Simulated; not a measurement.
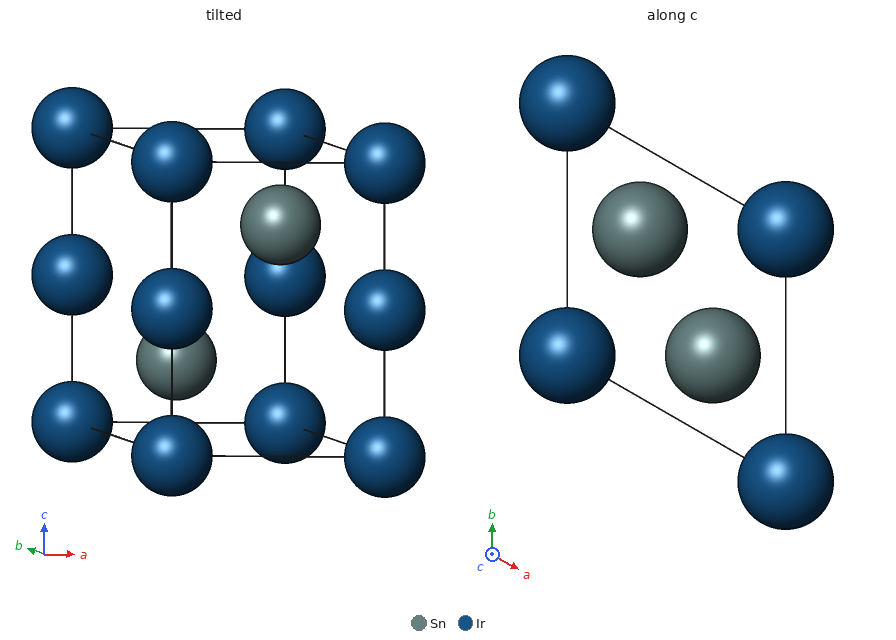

Drawn in the spheres-only manner and seen slightly off an axis and along the c axis. The conventional unit cell is drawn as a box. Cell: a = 4.03 Å, b = 4.03 Å, c = 5.66 Å, α = 90.00°, β = 90.00°, γ = 120.00°.

The structure was taken from a structure as deposited in the Crystallography Open Database. Earlier steps of the study may have refined or changed the cell and positions. It went into a calculation with the program.

Caption:

Answer. Its composition is SnIr. It belongs to space group P6_3/mmc (No. 194) and has a primitive hexagonal lattice. Prototype: nickel arsenide (NiAs) type. Content of the cell: 2 Sn, 2 Ir (Z = 2). Sn is coordinated by six Ir in a distorted trigonal prismatic arrangement at about 2.7 Å. Each Ir has six Sn and two Ir in a distorted cubic arrangement (about 2.7 Å to Sn, 2.8 Å to Ir).

Calculation details: unnamed code, DFT PBE, scalar-relativistic, plane waves, PAW; plane-wave cutoff 420 eV, k-grid 12×12×8, Gaussian smearing of 0.1 eV, no spin polarisation.

What is the electronic character?

Answer. A metal: bands cross the Fermi level.

What are the atomic charges by Bader's partition?

Answer. Sn +0.86 e; Ir -0.86 e.

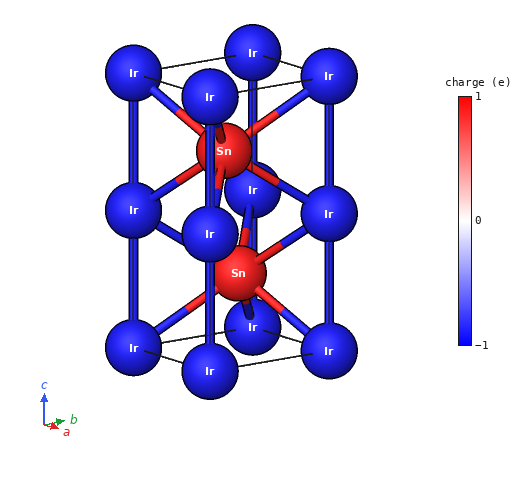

The atoms coloured by those charges. The run's cell of 4 atoms is drawn.

Can this geometry be taken as optimised?

Answer. Yes. All forces vanish to within 0.01 eV/Å. The pressure is 0.0 GPa, close to zero.

The PBE single point behind this (4 atoms in its input) took 44 s of wall time on one thread of Intel Xeon 6975P-C (Granite Rapids). The command was `dft run input.yaml --threads 1 --pin off --max-ram 2560MiB --backend cpu --events-out ev --progress --plain --runs-dir out`. The host was shared, and the program was a development build.
